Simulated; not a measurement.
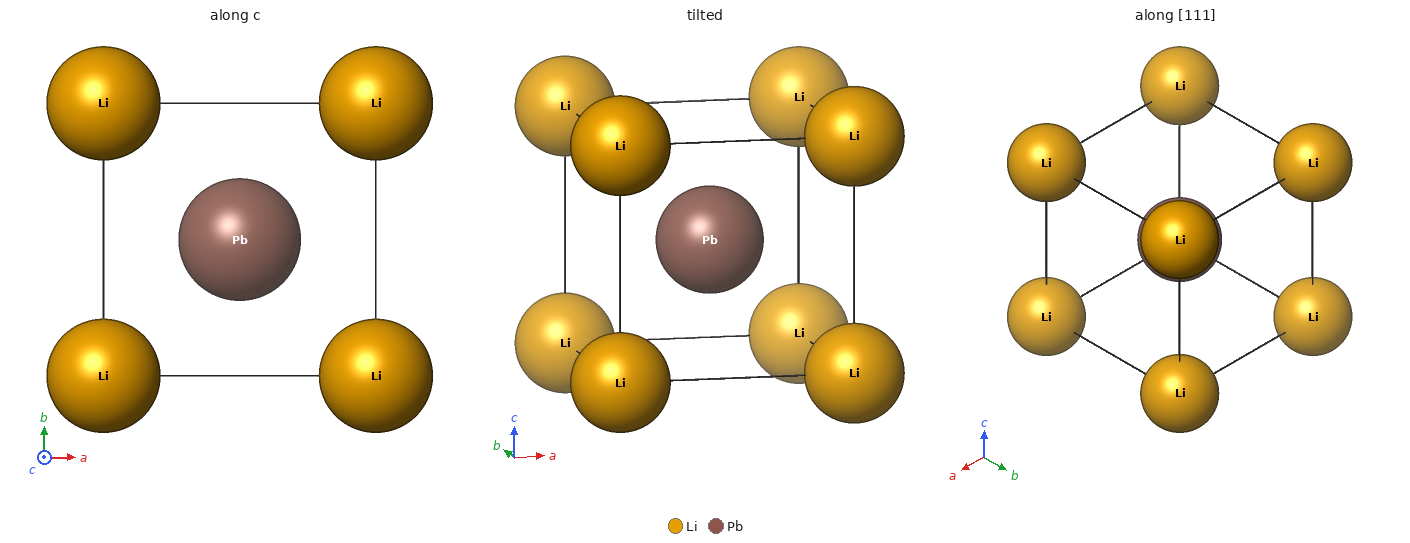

Structure drawing (spheres-only), viewed along the c axis, slightly off an axis and along [111]. The box is the conventional unit cell; atoms on or close to its faces, edges and corners are drawn wherever they repeat.

Notes on the structure:

- Chemical formula LiPb.
- The symmetry is that of Pm-3m (No. 221), on a primitive cubic lattice.
- The structure is of the kind named caesium chloride (CsCl, B2) type.
- Cell content: 1 Li, 1 Pb, that is 1 formula unit.
- Each Li has eight Pb in a cubic arrangement. Pb is linked to eight Li in a cubic arrangement.

Provenance: a structure listed in the Materials Project. The cell was then strained or its atoms displaced on purpose. The program was used for an electronic-structure calculation on it.

The run behind this (2 atoms in its input) took 16 s of wall time on one thread of Arm Neoverse V2, with a peak memory of 0.45 GiB. The host was shared with other jobs. The program was a development build.
